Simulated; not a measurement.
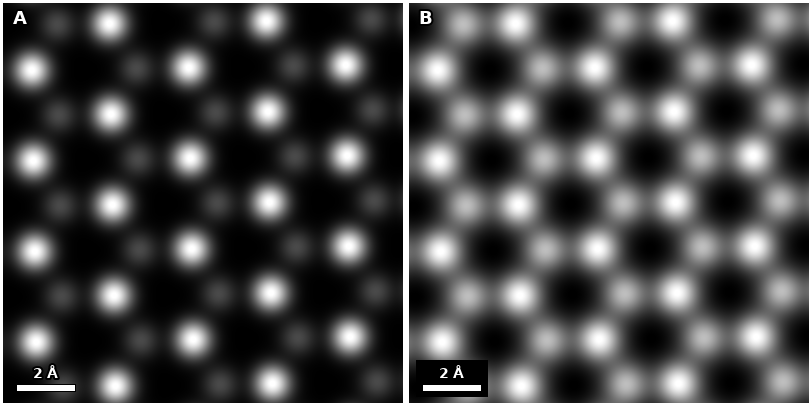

Two simulated images of the same area of AlGaN₂ (P3m1, No. 156) along [001], with a probe of 1.02 Å. One is incoherent Z contrast (Z^1.7 per atom), the other the projected potential of neutral atoms blurred by the probe (iDPC-like, thin sample). Brightness is counted from the darkest point of the image. Model: the input geometry of an electronic-structure calculation (not necessarily at equilibrium).

Which panel is which, and how can one tell?

Answer. A is the Z-contrast image and B the potential image. The columns of 1 Al + 1 N per repeat reach about 29 % of the brightest peak (1 Ga + 1 N) in A but about 74 % in B, mainly since the potential grows much more slowly with atomic number.

A run of the PBE single point behind this (36 atoms in its input) took 8.2 s on 4 threads of Arm Neoverse V1, with a peak memory of 0.87 GiB. The host was shared, and the program was a development build.
